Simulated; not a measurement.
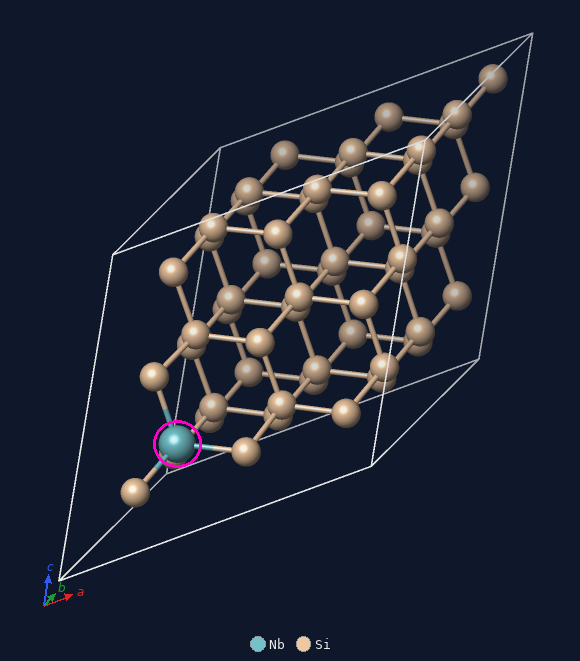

A ball-and-stick picture of a crystal structure, seen slightly off an axis. The lines enclose the simulation cell; boundary atoms appear with their images.

Size of the cell: a = 11.513 Å, b = 11.513 Å, c = 11.513 Å, α = 60.00°, β = 60.00°, γ = 60.00°.

The composition is NbSi53.

Q: Which Bravais lattice does it have?

A: Face-centred cubic.

Q: Which atom does the ring mark, and what are its neighbours?

A: It is the only niobium atom in the cell, bonded to four Si in a tetrahedral arrangement at about 2.5 Å.

Q: What extended units do the bonds make?

A: The bonds build a three-dimensional framework.

Provenance: a structure as deposited in the Crystallography Open Database, repeated into a supercell with a point defect put in. The atoms were relaxed in a fixed cell with the program, DFT, PBE, plane-wave PAW, scalar-relativistic.

The run behind this (54 atoms in its input) took 2.6 min of wall time on one thread of Arm Neoverse V2, with a peak memory of 1.8 GiB. The host was shared, and the program was a development build.
